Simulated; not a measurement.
## Phonon calculation, with input and output: Al3Cu2

The run: phonon calculation of Al3Cu2 (P-3m1, 5 atoms in the cell). Method and program: DFT PBEsol, scalar-relativistic, plane waves, PAW, no spin polarisation.

The structure derives from a Materials Project entry. It belongs to a series of runs on one base structure; here: phonon dispersion, density of states and thermodynamics.

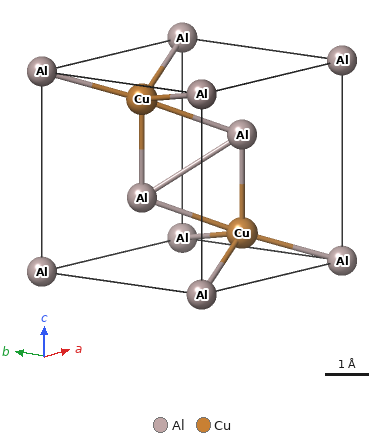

The structure (ball-and-stick view of the cell of the calculation, seen at an oblique angle). An atom can appear more than once, as a periodic image.

### Summary

```json
{"quantity": "outcome", "value": "converged"}
{"quantity": "space group (tolerance 0.01 Å)", "value": "P-3m1 (164)"}
{"quantity": "electrons treated", "value": "47"}
{"quantity": "free energy", "value": "−14752.0861 eV"}
{"quantity": "Fermi energy", "value": "11.219 eV"}
{"quantity": "gap on the k-point mesh", "value": "none (metallic)"}
{"quantity": "hardware", "value": "4 threads of AMD EPYC (Zen 3), 144 GiB of memory available, shared host"}
{"quantity": "wall time", "value": "22 min (CPU time 82 min)"}
{"quantity": "peak memory", "value": "3.3 GiB"}
```

Results are sensitive to the k-point mesh.

### The input
```yaml
crystal:
  lattice:
    - [4.1010445752, 0.0, 0.0]
    - [-2.0505222876, 3.5516087841, 0.0]
    - [0.0, 0.0, 4.9855871857]
  atoms:
    - { symbol: Al, position: [0.0, 0.0, 0.0] }
    - { symbol: Al, position: [0.3333333333, 0.6666666667, 0.3517106672] }
    - { symbol: Al, position: [0.6666666667, 0.3333333333, 0.6482893328] }
    - { symbol: Cu, position: [0.3333333333, 0.6666666667, 0.842840828] }
    - { symbol: Cu, position: [0.6666666667, 0.3333333333, 0.157159172] }
basis:
  ecutwfc: 420
kpoints:
  mp_grid: { grid: [12, 12, 8] }
hamiltonian:
  xc: pbesol
scf:
  occupations: { method: fermi_dirac, width: 0.15 }
output:
  eigenvalues: true
phonons:
  method: dfpt
  eigenvectors: true
  qmesh: [3, 3, 2]
  temperatures: { t_max: 1000, t_step: 100 }
  qpath:
    path:
      - [[0.0, 0.0, 0.0], [0.5, 0.0, 0.0], [0.33333333, 0.33333333, 0.0], [0.0, 0.0, 0.0], [0.0, 0.0, 0.5], [0.5, 0.0, 0.5], [0.33333333, 0.33333333, 0.5], [0.0, 0.0, 0.5]]
      - [[0.5, 0.0, 0.5], [0.5, 0.0, 0.0]]
      - [[0.33333333, 0.33333333, 0.5], [0.33333333, 0.33333333, 0.0]]
    npoints: 8
```

Run as:
```bash
dft run input.yaml --threads 4 --pin off --max-ram 12288MiB --backend cpu --events-out ev --progress --plain --runs-dir out
```

### Log
```
band count auto-derived: 30 (N_el = 47.0; filled up to band 24; 29 by the electrons, moments and atoms)
Engine: dft, x86_64-unknown-linux-gnu
Pseudopotentials: kind: paw
Pseudopotential: Al, paw, valence charge 3, recommended cutoff 420 eV (normal), Al.paw
Pseudopotential: Cu, paw, valence charge 19, recommended cutoff 420 eV (normal), Cu.paw
Functional definition: PBEsol
  exchange = pbesol_x
  correlation = pbesol_c
Crystal: 5 atoms, lattice volume = 72.617 Å³
Basis set: ecut = 420 eV, 1397 PW (Γ), exchange–correlation on 60×60×72 points (8 copies of the dense FFT grid, shifted against one another)
Bands: 30, of which v1, the nominal top of the filled ones, is band 24 counted from 1 (23 counted from 0)
Symmetry: 12 space group operations
k-points: 131 of 1152
Non-local potential: Al, projectors of the file, l = 0: 2, l = 1: 2, l = 2: 1
Non-local potential: Cu, projectors of the file, l = 0: 3, l = 1: 2, l = 2: 3, l = 3: 1
PAW form: soft (Blöchl's): semilocal exchange-correlation on the pseudo side does not see the compensation charge
PAW frozen core: Al, regenerated for the run's functional, and the local potential with it (the file was generated under x = pbe(κ = 0.804, μ = 0.2195149727645171), c = pbe(β = 0.06672455060314922))
PAW frozen core: Cu, regenerated for the run's functional, and the local potential with it (the file was generated under x = pbe(κ = 0.804, μ = 0.2195149727645171), c = pbe(β = 0.06672455060314922))
PAW one-centre angular grid: Al, 110 points (default); XC on 64 Gauss nodes
PAW one-centre angular grid: Cu, 590 points (default); XC on 64 Gauss nodes
Initial density: superposition of atomic densities (neutral atoms: chi_scale 0, normalization atom), corrected by the library's trained network
Initial wavefunctions: pseudopotential atomic-orbital guess
Functional: x = pbesol(κ = 0.804, μ = 0.12345679012345678), c = pbesol(β = 0.046)
SCF iter   1: F=—  HF=-14752.097557 eV  |F-HF|=—  |Δ(HF+E_count)|=         —  Δρ=1.12e-2  dr2=5.66e-2  ethr=1.77e-3  ⟨swp⟩=6.5  Hψ=17661  notcnv=0
preconditioner: auto → Kerker (q_TF=auto, 2.537 Å⁻¹)  [metal: Δε(μ)=0.032 eV  Ē_g=8.012 eV  σ=0.150 eV  W_gap=0.05  n_scr=22 (ndim 8)  ℏωp=24.3 eV  f_vac=0.001  D(μ)=1.27/eV (n_scr^D=8)]
SCF iter   2: F=—  HF=-14752.087492 eV  |F-HF|=—  |Δ(HF+E_count)|=   1.01e-2  Δρ=1.54e-3  dr2=2.99e-3  ethr=1.20e-4  ⟨swp⟩=2.0  Hψ=6511  notcnv=0
SCF iter   3: F=—  HF=-14752.086725 eV  |F-HF|=—  |Δ(HF+E_count)|=   7.67e-4  Δρ=1.53e-3  dr2=2.52e-3  ethr=6.37e-6  ⟨swp⟩=2.2  Hψ=5304  notcnv=0
SCF iter   4: F=—  HF=-14752.086187 eV  |F-HF|=—  |Δ(HF+E_count)|=   5.39e-4  Δρ=3.88e-4  dr2=2.88e-4  ethr=5.36e-6  ⟨swp⟩=1.3  Hψ=4139  notcnv=0
SCF iter   5: F=—  HF=-14752.086126 eV  |F-HF|=—  |Δ(HF+E_count)|=   6.10e-5  Δρ=9.40e-5  dr2=1.14e-5  ethr=6.14e-7  ⟨swp⟩=1.9  Hψ=4722  notcnv=0
SCF iter   6: F=—  HF=-14752.086128 eV  |F-HF|=—  |Δ(HF+E_count)|=   2.22e-6  Δρ=4.06e-5  dr2=1.42e-6  ethr=2.43e-8  ⟨swp⟩=2.3  Hψ=5934  notcnv=0
SCF iter   7: F=—  HF=-14752.086128 eV  |F-HF|=—  |Δ(HF+E_count)|=   1.71e-7  Δρ=9.73e-6  dr2=6.49e-8  ethr=3.03e-9  ⟨swp⟩=2.0  Hψ=5913  notcnv=0
SCF iter   8: F=—  HF=-14752.086128 eV  |F-HF|=—  |Δ(HF+E_count)|=   1.29e-9  Δρ=2.32e-6  dr2=4.44e-9  ethr=1.38e-10  ⟨swp⟩=2.0  Hψ=5973  notcnv=0
SCF iter   9: F=—  HF=-14752.086128 eV  |F-HF|=—  |Δ(HF+E_count)|=   1.29e-9  Δρ=5.35e-7  dr2=2.88e-10  ethr=9.45e-12  ⟨swp⟩=2.1  Hψ=6008  notcnv=0
SCF iter  10: F=-14752.086128 eV  HF=-14752.086128 eV  |F-HF|=1.27e-11  |Δ(HF+E_count)|=  7.82e-11  Δρ=7.75e-8  dr2=5.11e-12  ethr=1.00e-12  ⟨swp⟩=4.1  Hψ=18560  notcnv=0
SCF 1 converged in 10 iterations: F = -14752.086128 eV  dr2 = 5.11e-12
  greatest PAW one-centre occupation: 1.000 electrons in one spin orbital (limit 2), on the Cu atom at site 4 (counted from 0), in its partial waves of l = 0
```

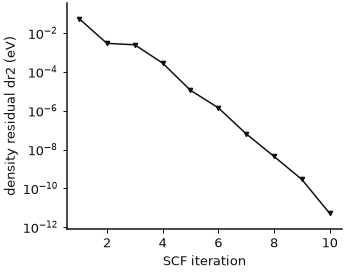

Convergence of the self-consistent field: density residual dr2 against the SCF iteration. The residual falls at every step.

```
phonons: the bands overlap, so this run is a metal and interpolates without the dipole-dipole term. If the crystal is really an insulator or semiconductor, its LO-TO splitting is missing
NSCF: frozen V_eff on 131 k-points
NSCF: frozen V_eff on 320 k-points
DFPT response loops at q = (0, 0, 0) (fractional): preconditioner auto → Kerker (q_TF=auto, 2.537 Å⁻¹) (partly filled bands, converged f_vac=0.000); β = 1.00, the filter's whole step (`scf.mixing.beta` (0.50) is not read by the response loops under this deck's `scf.mixing.preconditioner`; to damp them name `kerker` or `kerker_dos`, under which they read `scf.mixing.beta`, and type it under 1.00, their step now; both keys bind the ground state too); Broyden in place of MSR1
NSCF: frozen V_eff on 640 k-points
DFPT response loops at q = (0, 0, -0.5) (fractional): mixed as the last ones told, above
NSCF: frozen V_eff on 1248 k-points
DFPT response loops at q = (0, 0.3333333333333333, 0) (fractional): mixed as the last ones told, above
NSCF: frozen V_eff on 1248 k-points
DFPT response loops at q = (0, 0.3333333333333333, -0.5) (fractional): mixed as the last ones told, above
NSCF: frozen V_eff on 1176 k-points
DFPT response loops at q = (0.3333333333333333, 0.3333333333333333, 0) (fractional): mixed as the last ones told, above
NSCF: frozen V_eff on 1176 k-points
DFPT response loops at q = (0.3333333333333333, 0.3333333333333333, -0.5) (fractional): mixed as the last ones told, above
SCF converged after 10 iterations
Free energy (F): -14752.086128 eV
Harris-Foulkes:  -14752.086128 eV  (|F-HF|=1.27e-11)
Internal energy: -14751.990454 eV  (E = F + TS)
E sigma→0 (E₀):  -14752.038291 eV
Entropy (-TS):   -0.095674 eV (-19.135 meV/atom)
Fermi energy:    11.219051 eV
--- Per-component energies (eV) ---
  E_band       = -932.918216
  E_kinetic    = 671.930695
  E_local      = -11644.150744  (includes V_loc(G=0)·N_el)
  E_nonlocal   = 803.244064
  E_hartree    = 5226.238563
  E_xc         = -299.257790
  E_vxc        = -322.293626  (∫ρ·V_xc dr)
  E_paw        = -4608.322032  (= ΣΔE_a)
  E_vpaw       = -894.126101  (= ΣTr[D̂ρ^β])
  E_aug_tail   = 0.000516  (compensation charges beyond the density's cutoff)
  E_ewald      = -4902.143547
  E_core_change = 0.469821  (= ΣΔE_core)
  E_smearing   = -0.095674  (= −TS)
  E_closure    = 0.000000  (closes the sum)
  Σ components = -14752.086128   (vs F -14752.086128, Δ=0.00e0)
--- Band table (eV; the first three rows and the last of 131) ---
  k-point 0: bands = ["-102.7498", "-102.7484", "-60.2674", "-60.2615", "-60.2565", "-60.2565", "-60.2494", "-60.2494", "-0.0424", "4.8140", "5.3253", "5.8940", "5.8940", "6.2548", "6.2548", "6.7718", "6.7718", "7.1519", "7.1519", "7.6125", "7.6132", "11.0275", "11.0275", "12.5788", "12.5788", "13.7132", "14.0836", "16.5553", "16.5604", "16.5604"]
  k-point 1: bands = ["-102.7498", "-102.7484", "-60.2674", "-60.2615", "-60.2565", "-60.2565", "-60.2494", "-60.2494", "0.0463", "4.2337", "5.5578", "5.8812", "5.8812", "6.2467", "6.2467", "6.7928", "6.7928", "7.1126", "7.1517", "7.1517", "8.6379", "11.1289", "11.1289", "12.6289", "12.6289", "13.7348", "14.1368", "15.7229", "15.7229", "16.3474"]
  k-point 2: bands = ["-102.7498", "-102.7484", "-60.2674", "-60.2615", "-60.2565", "-60.2565", "-60.2494", "-60.2494", "0.3060", "3.3211", "5.7308", "5.8525", "5.8525", "6.2260", "6.2260", "6.8481", "6.8481", "6.9303", "7.1454", "7.1454", "10.0778", "11.4264", "11.4264", "12.7613", "12.7613", "13.7973", "14.2841", "14.6793", "14.6793", "15.6148"]
  k-point 130: bands = ["-102.7491", "-102.7491", "-60.2658", "-60.2658", "-60.2575", "-60.2516", "-60.2516", "-60.2485", "4.4094", "4.5376", "4.5376", "4.9462", "4.9462", "5.7813", "6.4623", "6.4623", "6.4836", "6.8554", "7.1114", "7.1114", "7.4121", "7.4732", "7.4732", "8.8347", "15.9436", "16.3627", "16.3627", "17.2723", "17.2723", "17.8710"]
--- Phonons (Γ-DFPT): 6 representative perturbations + reference (Σ response iterations 23) ---
  ASR residual: 3.337e-4 → 0.000e0 eV/Å²; symmetrization residual: 9.459e-6 eV/Å²
  ASR residual per site (eV/Å²): 1.80e-5 2.42e-5 2.42e-5 3.34e-4 3.34e-4
  Γ frequencies (cm⁻¹): 0.00 0.00 0.00 125.47 125.47 153.97 183.08 199.50 199.50 270.80 270.80 321.72 321.72 322.48 355.11
--- Phonons (arbitrary-q DFPT): 6 irreducible q on the 3×3×2 mesh ---
  q = [0.0000, 0.0000, 0.0000] (star 1, of the zone-centre solve; hermiticity 1.97e-6, symmetrization 2.65e-12): -0.00 0.00 0.00 125.47 125.47 153.97 183.08 199.50 199.50 270.80 270.80 321.72 321.72 322.48 355.11
  q = [0.0000, 0.0000, -0.5000] (star 1, 6 solved perturbations in 1353 linear systems a pass and spin channel, the states on 320 of 1152 k-point pairs; hermiticity 9.80e-7, symmetrization 4.46e-12): 83.61 83.61 92.49 92.49 166.52 170.79 190.10 215.21 215.21 262.73 262.73 318.79 321.66 321.66 331.73
  q = [0.0000, 0.3333, 0.0000] (star 6, 9 solved perturbations on 624 of 1152 k-point pairs; hermiticity 1.06e-6, symmetrization 1.02e-11): 80.23 84.92 125.82 127.67 139.62 161.40 180.64 200.61 219.06 251.99 260.09 323.09 334.76 335.76 362.66
  q = [0.0000, 0.3333, -0.5000] (star 6, 9 solved perturbations on 624 of 1152 k-point pairs; hermiticity 8.14e-7, symmetrization 1.76e-11): 78.28 112.48 130.18 139.04 167.53 176.79 180.22 191.34 210.58 252.47 273.45 309.64 331.94 332.90 357.88
  q = [0.3333, 0.3333, 0.0000] (star 2, 6 solved perturbations in 2400 linear systems a pass and spin channel, the states on 588 of 1152 k-point pairs; hermiticity 9.72e-7, symmetrization 9.81e-8): 97.29 97.29 122.22 136.94 164.02 164.02 169.11 218.36 218.36 237.48 285.99 326.45 326.45 355.78 355.78
  q = [0.3333, 0.3333, -0.5000] (star 2, 6 solved perturbations in 2400 linear systems a pass and spin channel, the states on 588 of 1152 k-point pairs; hermiticity 2.85e-6, symmetrization 1.27e-6): 129.08 130.56 141.51 141.51 156.45 156.45 180.35 213.66 221.73 221.73 288.62 308.65 308.65 355.13 355.13
  sum rule: each row above includes the acoustic sum rule's correction from the zone centre's row sums; it moved no ω² by more than (1.19 cm⁻¹)²
  mesh force constants: q→R imaginary residual 1.21e-16; ASR residual 3.337e-4 → 0.000e0 eV/Å²; symmetrization residual 3.553e-15 eV/Å²
  interpolated dispersion: 75 rows × 15 modes
  density of states and harmonic sums: on the 18×18×14 q-mesh, interpolated from the force constants of a 3×3×2 supercell (no non-analytic term)
  largest difference from the sums on the solved wave vectors: F 3.75e-2 eV, S 5.18e-5 and C_V 1.43e-5 eV/K
  zero-point energy: 0.199377 eV/cell   skipped modes (ω ≤ 0): 3   left out of the sums: 4.41e-5 of the cell's modes: C_V's classical limit lies that fraction below 3 k_B per atom; for a crystal, a wire or a layer, F and S can be off by more, and a phonons.interpolated_qmesh denser along its periods is the remedy for the sampling
```

### File phthermo.tsv
```
# format = dft-phthermo/1
# interpolated_qmesh = 18 18 14
# force_constants_supercell = 3 3 2
# non_analytic_term = not included (the non-analytic LO-TO correction is not applied to the interpolated dynamical matrix; polar crystals: no LO-TO splitting at GAMMA, and LO and other optical branches, acoustic branches and sound speeds, and with them the density of states and the thermodynamics, can be off between the wave vectors that the force constants were sampled on, most near GAMMA; a larger extent of the force constants narrows that region and is not shown to mend the acoustic slopes)
# zero_point_energy_ev = 1.9937730890e-1
# n_skipped_modes = 3
# share_of_modes_left_out = 4.4091710758e-5
# rigid_motions_known_by = geometry
# t_k	f_vib_ev	s_ev_per_k	c_v_ev_per_k
0.0000	1.9937730890e-1	0.0000000000e0	0.0000000000e0
100.0000	1.8636292445e-1	3.9368149217e-4	6.5530151462e-4
200.0000	1.1575133396e-1	9.9463168416e-4	1.0461786274e-3
300.0000	-7.4165964310e-3	1.4466092366e-3	1.1708956386e-3
400.0000	-1.7001777724e-1	1.7913123831e-3	1.2213665793e-3
500.0000	-3.6338957514e-1	2.0668028760e-3	1.2461288619e-3
600.0000	-5.8182245927e-1	2.2953336563e-3	1.2599769271e-3
700.0000	-8.2134087313e-1	2.4902465040e-3	1.2684665672e-3
800.0000	-1.0790365875e0	2.6600143473e-3	1.2740340325e-3
900.0000	-1.3526964700e0	2.8103089569e-3	1.2778774894e-3
1000.0000	-1.6405826846e0	2.9450973270e-3	1.2806399895e-3
```

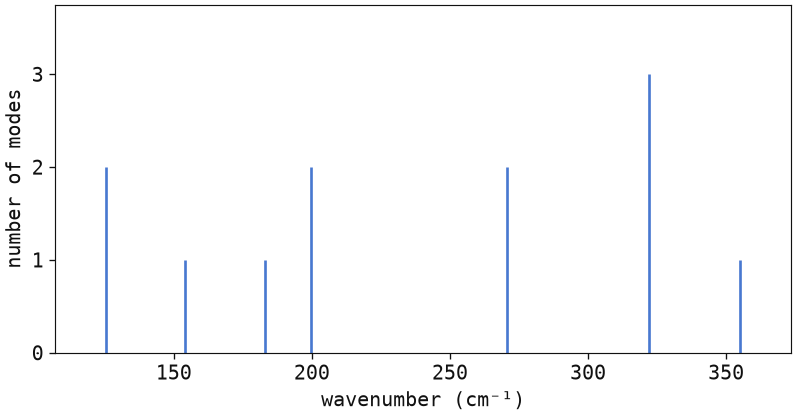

Optical phonons at the zone centre (no LO–TO term); neighbouring modes closer than 3 cm⁻¹ are counted in one stick. 12 modes from 125 to 355 cm⁻¹, none imaginary.

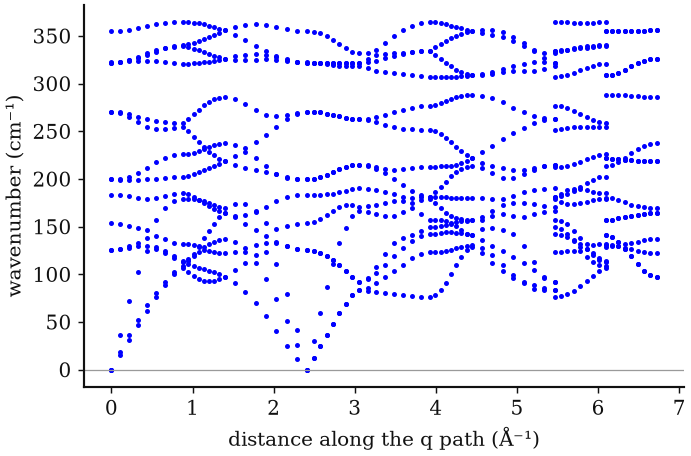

Phonon frequencies along the path of the input (imaginary ones negative). The highest is 365 cm⁻¹; no branch is clearly imaginary on this path.
